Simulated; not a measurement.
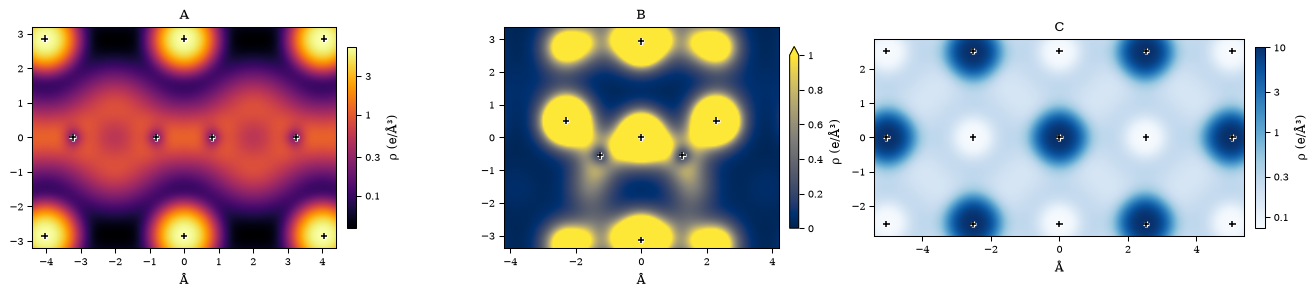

The valence charge density (pseudo) of 3 systems, each on a plane through atoms (crosses mark nuclei in the plane).

The calculation used DFT PBEsol, scalar-relativistic, plane waves, PAW.

System 1: CaB6, the (011) plane of the conventional cell. Space group Pm-3m; changed on purpose from its base cell (volume × 0.94, shape and atoms relaxed); computed pressure about 11 GPa in this cell.

System 2: B2O3, the (011̄) plane of the conventional cell. Space group Cmc2₁; changed on purpose from its base cell (volume × 0.94, shape and atoms relaxed); computed pressure about 10 GPa in this cell.

System 3: TiAl, the (001) plane of the conventional cell. Space group Fm-3m; a cell that goes back to a database of computed crystals (as listed there, or changed since), not necessarily the ambient phase; computed pressure about 12 GPa in this cell; computed without spin polarisation.

```cif
data_structure
_symmetry_space_group_name_H-M 'P 1'
_symmetry_Int_Tables_number 1
_cell_length_a 5.0464
_cell_length_b 5.0464
_cell_length_c 5.0464
_cell_angle_alpha 90.000
_cell_angle_beta 90.000
_cell_angle_gamma 90.000
_cell_volume 128.52
loop_
_atom_site_label
_atom_site_type_symbol
_atom_site_fract_x
_atom_site_fract_y
_atom_site_fract_z
_atom_site_occupancy
Ti1 Ti 0.00000 0.00000 0.00000 1
Ti2 Ti 0.00000 0.50000 0.50000 1
Ti3 Ti 0.50000 0.50000 0.00000 1
Ti4 Ti 0.50000 0.00000 0.50000 1
Al1 Al 0.00000 0.50000 0.00000 1
Al2 Al 0.00000 0.00000 0.50000 1
Al3 Al 0.50000 0.00000 0.00000 1
Al4 Al 0.50000 0.50000 0.50000 1
```

**Which map belongs to which system?**

Panel A is system 1, CaB6: the plane holds Ca and B. B–B (1.62 Å): ρ is about 1.1 e/Å³ halfway. Panel B is system 2, B2O3: the plane holds B and O. B–O (1.37 Å): ρ at the midpoint is about 2.1 e/Å³. Panel C is system 3, TiAl: the plane holds Ti and Al. Ti–Al (2.52 Å): ρ is about 0.29 e/Å³ halfway.

Wall time of the runs: PBEsol single point (2 atoms), 1.4 s on one thread of AMD EPYC 9R45 (Zen 5); PBEsol relaxation (7 atoms), 5.5 s on 2 threads of Intel Xeon Platinum 8488C (Sapphire Rapids); PBEsol fixed-volume relaxation (10 atoms), 55 s on 2 threads of Intel Xeon Platinum 8259CL (Skylake/Cascade Lake). Launch command of the longest: `dft run input.yaml --threads 2 --pin off --max-ram 5120MiB --backend cpu --events-out ev --progress --plain --runs-dir out`. Each time covers all that its run computed. The hosts were shared with other jobs. The program was a development build.
